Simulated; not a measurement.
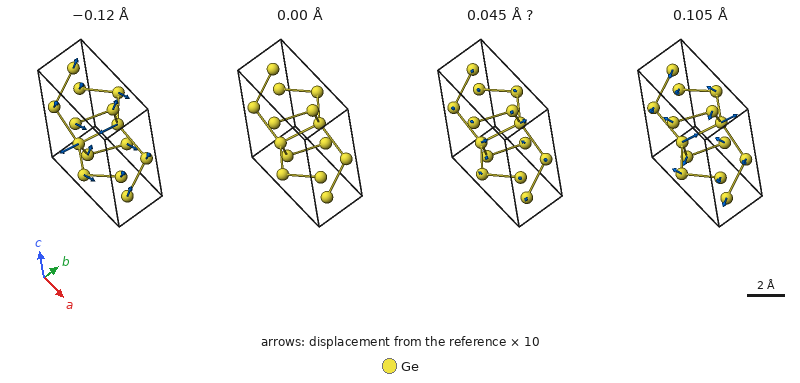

Solid Ge (Ia-3): a normal mode at the zone centre (one arbitrary combination within a set of 3 degenerate modes) is frozen in with the cell fixed, the amplitude being the largest displacement of an atom. A ball-and-stick model of the cell of the calculation, seen slightly off an axis. Blue arrows: displacements from the reference.

The calculation used DFT PBEsol, scalar-relativistic, plane waves, PAW. (plane-wave cutoff 420 eV; k-point mesh 8 × 8 × 8; occupations gaussian; smearing width 0.15 eV; no spin polarisation). Energies (free energies at the smearing named) are counted from the relaxed crystal.

| largest displacement (Å) | ΔE (meV/cell) |
| --- | --- |
| −0.120 | 43.0 |
| −0.060 | 10.8 |
| 0.000 | 0.0 |
| 0.015 | 0.7 |
| 0.030 | 2.7 |
| 0.045 | ? |
| 0.075 | 16.8 |
| 0.090 | 24.2 |
| 0.105 | 32.9 |

Q: Estimate the missing energy from the other rows, and compare with the calculation.

A: A straight line between the two neighbours gives 7.4 meV/cell. A cubic through the four nearest rows (0.015, 0.030, 0.075, 0.090) gives, with Lagrange weights, (−0.3000)(0.7) + (1.0000)(2.7) + (0.5000)(16.8) + (−0.2000)(24.2) = 6.1 meV/cell. The calculation gives 6.1 meV/cell, so the cubic is right to the digits shown and the straight line 1.3 meV/cell too high, as the curve bends upwards here.

The whole profile:

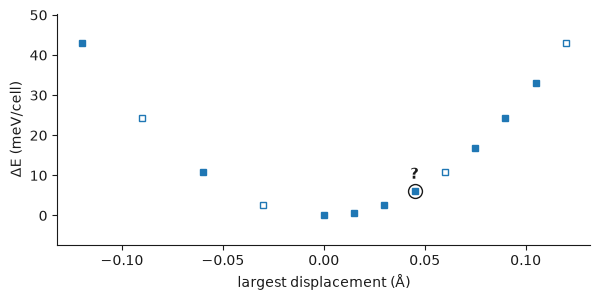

Wall-clock times, where recorded: PBEsol single point (9 runs, 8 atoms), 11 to 17 s each; PBEsol phonon run, 69 s. They ran on 2 threads of AMD EPYC 9R45 (Zen 5) or Arm Neoverse V2. Launch command: `dft run input.yaml --threads 2 --pin off --max-ram 5120MiB --backend cpu --events-out ev --progress --plain --runs-dir out`. The times give a sense of scale, and aren't a controlled comparison. The hosts were shared, so the times are rough. The program was a development build.
